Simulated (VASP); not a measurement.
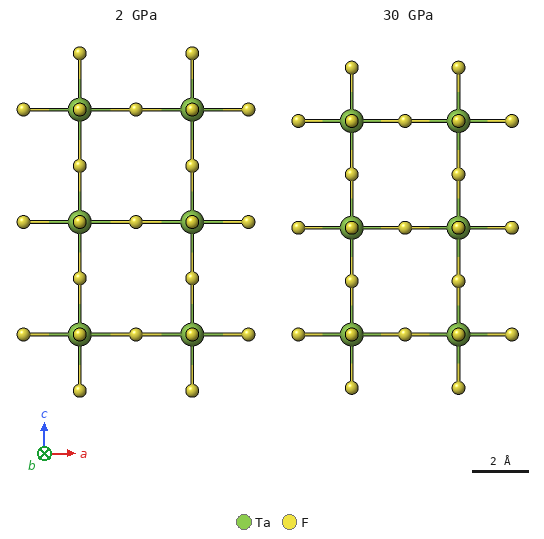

A crystal of TaF$_{3}$ (set up in Pm-3m), relaxed (cell and atoms) at several target pressures. The picture shows the first and the last member. Style: ball-and-stick. Shown: the cell of the calculation, repeated 1 × 1 × 2 with one cell outlined, along the b axis.

Computed with VASP 6.6.1: PBEsol, VASP PAW PBE potentials, recommended. (plane-wave cutoff 600 eV; k-point mesh 5 × 5 × 5; occupations fermi-dirac; smearing width 0.05 eV; no spin polarisation)

```
pressure (GPa)  volume (Å³/atom)  a (Å)
             2            16.664  4.055
             5            16.291  4.024
            10            15.754  3.979
            20                 ?      ?
            30            14.250  3.849
```

**Estimate the missing row from the others, and compare with the calculation.**

A parabola through three neighbouring rows (5, 10, 30) gives, with Lagrange weights, (−0.8000)(16.291) + (1.5000)(15.754) + (0.3000)(14.250) = 14.873 Å³/atom. The calculation gives 14.911 Å³/atom (a = 3.907 Å). The estimate is 0.038 Å³/atom too low. From the first member to the last: F–Ta 2.027 → 1.924 Å.

The whole series:

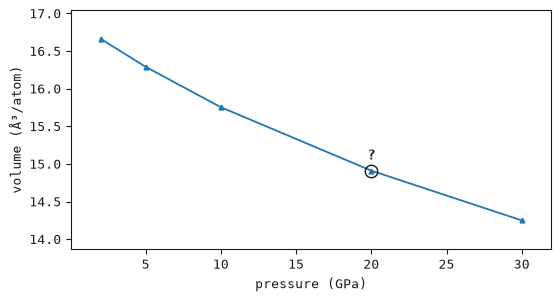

Time and hardware: 5 timed runs behind this (PBEsol cell relaxation; inputs of 4 atoms) needed 19 to 32 s of wall time each (median 27 s), on one MPI rank of Intel Xeon Platinum 8488C (Sapphire Rapids). Launch command: `mpirun -np 1 vasp_std > vasp.out`. The hosts were shared with other jobs.
